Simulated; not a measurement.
The calculation's input:

```
crystal:
  lattice:
    - [11.6317504704, 0.0, 0.0]
    - [0.0, 4.1010987907, 0.0]
    - [-1.7056970293, 0.0, 4.7801344984]
  atoms:
    - { symbol: In, position: [0.3881706587, 0.5, 0.0478327468] }
    - { symbol: In, position: [0.1118293413, 0.0, 0.9521672532] }
    - { symbol: In, position: [0.8881706587, 0.0, 0.0478327468] }
    - { symbol: In, position: [0.6118293413, 0.5, 0.9521672532] }
    - { symbol: Se, position: [0.1618440279, 0.5, 0.6685497164] }
    - { symbol: Se, position: [0.3381559721, 0.0, 0.3314502836] }
    - { symbol: Se, position: [0.6618440279, 0.0, 0.6685497164] }
    - { symbol: Se, position: [0.8381559721, 0.5, 0.3314502836] }
basis:
  ecutwfc: 500
kpoints:
  mp_grid: { grid: [4, 8, 6] }
hamiltonian:
  xc: r2scan
scf:
  occupations: { method: gaussian, width: 0.02 }
output:
  forces: true
  stress: true
  eigenvalues: true
  write_density: true
  write_potential: true
  elf: true
  volumetric_format: npy
```

Launched as:

```sh
dft run input.yaml --threads 1 --pin off --max-ram 2560MiB --backend cpu --events-out ev --progress --plain --runs-dir out
```

Below, planes, directions and counts refer to the conventional cell (a = 11.63 Å, b = 4.10 Å, c = 5.08 Å, α = 90.00°, β = 109.64°, γ = 90.00°).

Space group C2/m.

The calculation used DFT r2SCAN, scalar-relativistic, plane waves, PAW.

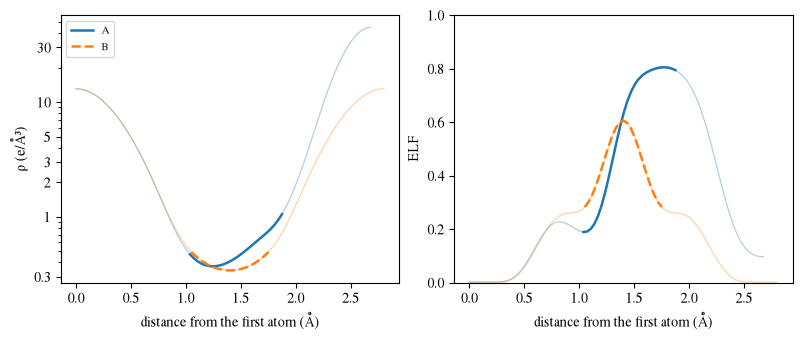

InSe. Valence electron density and electron localisation function along straight lines between neighbouring atoms. Thin, pale parts lie inside the atomic spheres.

Core electrons are frozen (PAW), and the valence fields are smoothed inside the atomic spheres.

**Which curve belongs to which contact (In–In and In–Se)? The first atom named is at distance zero.**

Curve A: In–Se (2.68 Å): the density is about 0.38 e/Å³ at the midpoint; the ELF is about 0.50 at the midpoint. Curve B: In–In (2.80 Å): ρ at the midpoint is about 0.34 e/Å³; the ELF peaks at about 0.60 between the atoms.

A run of the r2SCAN single point behind this (8 atoms in its input) took 2.4 min of wall time on one thread of Intel Xeon Platinum 8259CL (Skylake/Cascade Lake), with a peak memory of 1.5 GiB. The host was shared, and the program was a development build.
